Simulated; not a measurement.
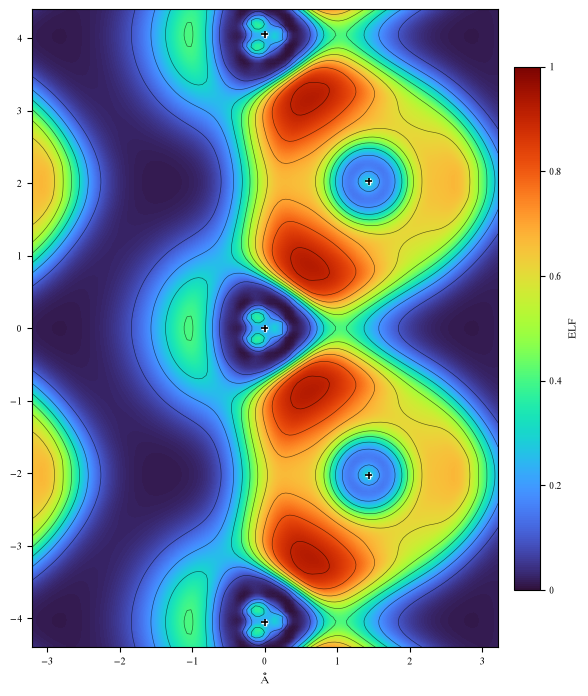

The electron localisation function on a plane through atoms (crosses mark nuclei in the plane).

The calculation used DFT PBE, scalar-relativistic, plane waves, PAW.

Candidates:
A. HgTe, a = 6.23 Å, b = 6.61 Å, c = 5.88 Å, α = 90.00°, β = 90.00°, γ = 90.00°. Space group Cmcm; a structure from a database of computed crystals, not necessarily the ambient phase; changed on purpose from its base cell (strain +0.0500 x Voigt [1, -1, 0, 0, 0, 0], atoms carried along).
B. ZrN, a = 4.60 Å, b = 4.60 Å, c = 4.60 Å, α = 90.00°, β = 90.00°, γ = 90.00°. Space group Fm-3m; computed without spin polarisation.
C. AlAs, a = 5.73 Å, b = 5.73 Å, c = 5.73 Å, α = 90.00°, β = 90.00°, γ = 90.00°. Space group F-43m.

### Which candidate gave the map?

Candidate C: AlAs on the (101) plane of the conventional cell, which holds Al and As. Al–As (2.48 Å): the ELF peaks at about 0.90 between the atoms; a covalent bond.

Wall times: PBE single point (4 atoms), 13 s; PBE cell relaxation (2 runs, 2 atoms), 9 to 39 s each. They ran on one thread of various AMD EPYC, Arm Neoverse and Intel Xeon processors. Each time covers all that its run computed. The hosts were shared, so the times are rough. The program was a development build.
